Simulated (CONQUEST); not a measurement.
**Single-point calculation at one volume of an equation of state, with input and output: W**

The run: single-point calculation at one volume of an equation of state of W (Im-3m, 2 atoms in the cell). Method and program: Kohn-Sham DFT of a periodic cell, PBEsol, PseudoDojo NC PBEsol, no spin polarisation (CONQUEST 1.3).

The structure derives from an entry of the Crystallography Open Database. It belongs to a series of runs on one base structure; here: volume scaled by 1.0.

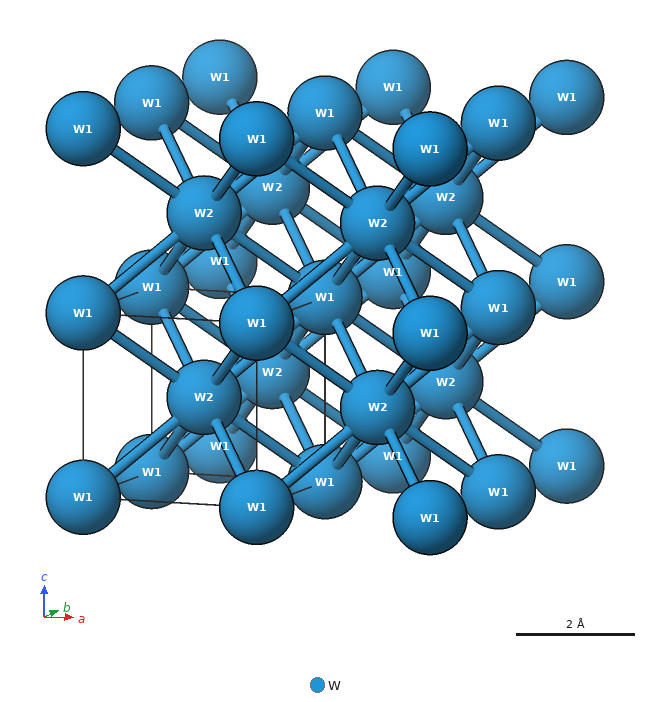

**Figure 1.** The structure (ball-and-stick view of the cell of the calculation, repeated 2 × 2 × 2, seen slightly off an axis; atoms are numbered from 1 in the order of the input). An atom can appear more than once, as a periodic image.

The input:
```
IO.Title W
IO.Coordinates coords.dat
IO.FractionalAtomicCoords T
IO.Iprint 2
IO.Iprint_init 1
General.NumberOfSpecies 1
General.PseudopotentialType hamann
AtomMove.TypeOfRun static
AtomMove.FullStress T
Grid.PointsAlongX 32
Grid.PointsAlongY 32
Grid.PointsAlongZ 32
DM.SolutionMethod diagon
Diag.MPMesh T
Diag.GammaCentred T
Diag.MPMeshX 8
Diag.MPMeshY 8
Diag.MPMeshZ 8
Diag.kT 0.00183747
minE.SCTolerance 1e-6
SC.MaxIters 100
IO.AtomChargeOutput T
%block ChemicalSpeciesLabel
1 183.850 W
%endblock
```

Run on 1 thread of AMD EPYC (Zen 3), 32 GiB of memory available, shared host.

Launched with:
```bash
OMP_NUM_THREADS=1 Conquest
```

The program's output:
```
Simulation cell dimensions:     5.9804 a0 x     5.9804 a0 x     5.9804 a0

      Atomic coordinates (a0)
         Atom         X         Y         Z  Species
            1    0.0000    0.0000    0.0000        1
            2    2.9902    2.9902    2.9902        1

         Monkhorst-Pack mesh:   8 x   8 x   8 gamma-centred
        This calculation includes non-local pseudopotentials,
         with a maximum core radius of      7.87260436

    Job title: W
    Job to be run: static calculation

    Ground state search:
      Support functions represented with PAO basis
      1:1 PAO to SF mapping
      Non-spin-polarised electrons
      Solving for the K matrix using diagonalisation
      Using Fermi-Dirac smearing

    Integration grid size:     32 x   32 x   32

    Integration grid spacing:  0.187 a0 x 0.187 a0 x 0.187 a0

    Number of species:  1
    --------------------------------------------------------
    |   #  mass (au)  Charge (e)  SF Rad (a0)  NSF  Label  |
    --------------------------------------------------------
    |   1    183.850      14.000        8.223   19  W      |
    --------------------------------------------------------
          SCF tolerance:                 0.00000100
          SCF iterations:               100

    LibXC version:  6. 2. 2
    Using the GGA functional Perdew, Burke & Ernzerhof SOL
    Using the GGA functional Perdew, Burke & Ernzerhof SOL

           radial cut-off to be used is taken to be max PAO cut-off radius for this species:    7.872604

           greatest ang. mom. for making density from PAOs:  2
    Minimum blocs/proc is      512. Maximum blocs/proc is      512
    set_atom_dens: In set_atomic_density, electrons :      28.000000000000
 matrix_size & matrix_size_padH =           38          38

    Screened ion int: energy:    -106.023255242548 Ha

    new_SC_potl: Starting.  Tolerance:  0.10000E-05

    PulayMixSC: Starting Pulay mixing, A_up =  0.500 A_dn =  0.500
    PulayMixSC: Spin non-polarised calculation.
          Harris-Foulkes Energy            :      -151.656528440708939 Ha
          GroundState Energy (E-(1/2)TS)   :      -151.656706291896654 Ha
          Free Energy (E-TS)               :      -151.656884143084397 Ha
          DFT Total Energy                 :      -151.631164603545955 Ha
          Total number of electrons        :        28.000000000003375
    PulayMixSC: Pulay iteration     1 residual:              0.34619E-02
          Harris-Foulkes Energy            :      -151.641144400363885 Ha
          GroundState Energy (E-(1/2)TS)   :      -151.641346323030973 Ha
          Free Energy (E-TS)               :      -151.641548245698061 Ha
          DFT Total Energy                 :      -151.639920520313979 Ha
          Total number of electrons        :        28.000011975310873
    PulayMixSC: Pulay iteration     2 residual:              0.12631E-02
          Harris-Foulkes Energy            :      -151.640351743041805 Ha
          GroundState Energy (E-(1/2)TS)   :      -151.640553473739658 Ha
          Free Energy (E-TS)               :      -151.640755204437539 Ha
          DFT Total Energy                 :      -151.640314969364113 Ha
          Total number of electrons        :        28.000019673060837
    PulayMixSC: Pulay iteration     3 residual:              0.33506E-03
          Harris-Foulkes Energy            :      -151.640323864373130 Ha
          GroundState Energy (E-(1/2)TS)   :      -151.640526129197781 Ha
          Free Energy (E-TS)               :      -151.640728394022403 Ha
          DFT Total Energy                 :      -151.640323400669445 Ha
          Total number of electrons        :        28.000023113725579
    PulayMixSC: Pulay iteration     4 residual:              0.14986E-04
          Harris-Foulkes Energy            :      -151.640324237368276 Ha
          GroundState Energy (E-(1/2)TS)   :      -151.640526354454522 Ha
          Free Energy (E-TS)               :      -151.640728471540797 Ha
          DFT Total Energy                 :      -151.640324207914517 Ha
          Total number of electrons        :        28.000022663765456
    PulayMixSC: Pulay iteration     5 residual:              0.41057E-05
          Harris-Foulkes Energy            :      -151.640324218528747 Ha
          GroundState Energy (E-(1/2)TS)   :      -151.640526375444125 Ha
          Free Energy (E-TS)               :      -151.640728532359503 Ha
          DFT Total Energy                 :      -151.640324218251010 Ha
          Total number of electrons        :        28.000023418103307
    PulayMixSC: Pulay iteration     6 residual:              0.36013E-06
    PulayMixSC: Reached SCF tolerance of  0.36013E-06 after      6 iterations
      | Number of electrons      =        28.000023
      |* band energy as 2Tr[K.H] =       -36.394385444187009 Ha
      |  screened ion-ion energy =      -106.023255242548416 Ha
      |  Ha correction           =         0.904765314307470 Ha
      |  XC correction           =       -10.127454031912135 Ha
      | GS Energy as E-(1/2)TS   =      -151.640526375444125 Ha
      | Free Energy as E-TS      =      -151.640728532359503 Ha
      |* Harris-Foulkes energy   =      -151.640324218528747 Ha
      |* DFT total energy        =      -151.640324218251010 Ha
      |  estimated accuracy      =        -0.000000000277737 Ha

    force: Forces on atoms (Ha/a0)
    force:  Atom   X              Y              Z
    force:     1   0.0000000000  -0.0000000000  -0.0000000000
    force:     2   0.0000000000   0.0000000000  -0.0000000000

    force: Maximum force :        0.00000000(Ha/a0) on atom         2 in z direction
    force: Force Residual:        0.00000000 Ha/a0
    force: Total stress:         -0.79427936     0.00000000     0.00000000 GPa
                             0.00000000    -0.79427936     0.00000000
                             0.00000000     0.00000000    -0.79427936
    force: Average pressure:      0.79427936 GPa

    force: Finished force
    get_E_and_F: Change in energy during last step of electronic optimisation:  0.18840E-07

    BIBLIOGRAPHY: Please consider citing the following references in the conquest.bib file

    CONQUEST:         Bowler2002pt, Miyazaki2004, Nakata2020
    Basis:            Bowler2019
    DM:               Bowler:2006xr
    Pseudopotentials: Hamann2013, Bowler2019
    XC references from LibXC:
```

Results in brief:

| quantity | value |
| --- | --- |
| outcome | converged |
| space group (tolerance 0.01 Å) | Im-3m (229) |
| electrons treated | 28 |
| free energy | −4126.3544 eV |
| gap on the k-point mesh | none (metallic) |
| pressure | 0.79 GPa |
| largest force (length of the vector) | under 0.001 eV/Å |
| wall time | 2.2 min |
| peak memory | 0.56 GiB |

Notes:

Spin–orbit coupling is left out, which matters for W.
